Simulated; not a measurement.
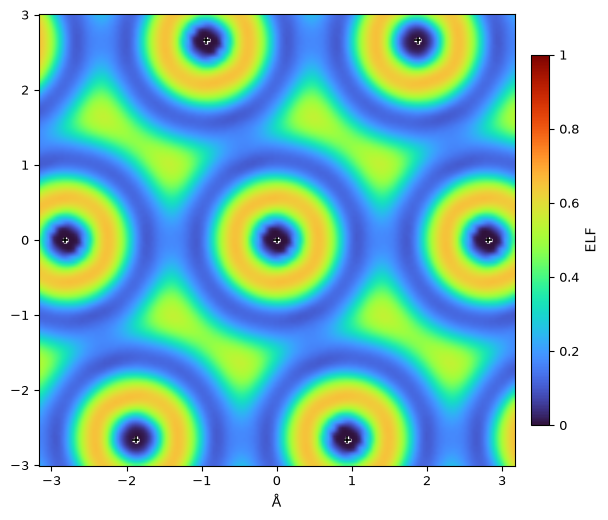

The ELF on a plane through atoms (crosses mark nuclei in the plane).

Theory: DFT PBE, scalar-relativistic, plane waves, PAW.

Candidates:
A. Ti, a = 5.64 Å, b = 5.64 Å, c = 5.64 Å, α = 109.47°, β = 109.47°, γ = 109.47°. Space group Im-3m; computed without spin polarisation.
B. AlN, a = 4.07 Å, b = 4.07 Å, c = 4.07 Å, α = 90.00°, β = 90.00°, γ = 90.00°. Space group Fm-3m; a cell that goes back to a database of computed crystals (as listed there, or changed since), not necessarily the ambient phase.

Which system is this?

Candidate A: Ti on the (001) plane of the calculation cell, which holds Ti. Ti–Ti (2.82 Å): the ELF is about 0.15 at the midpoint; no shared electron pair shows on this line.

Run times: of two timed runs behind this (PBE single point; inputs of 2 to 8 atoms), the shorter took 0.63 s of wall time and the longer 42 s, on one thread of AMD EPYC 7R13 (Zen 3). The hosts were shared, and the program was a development build.
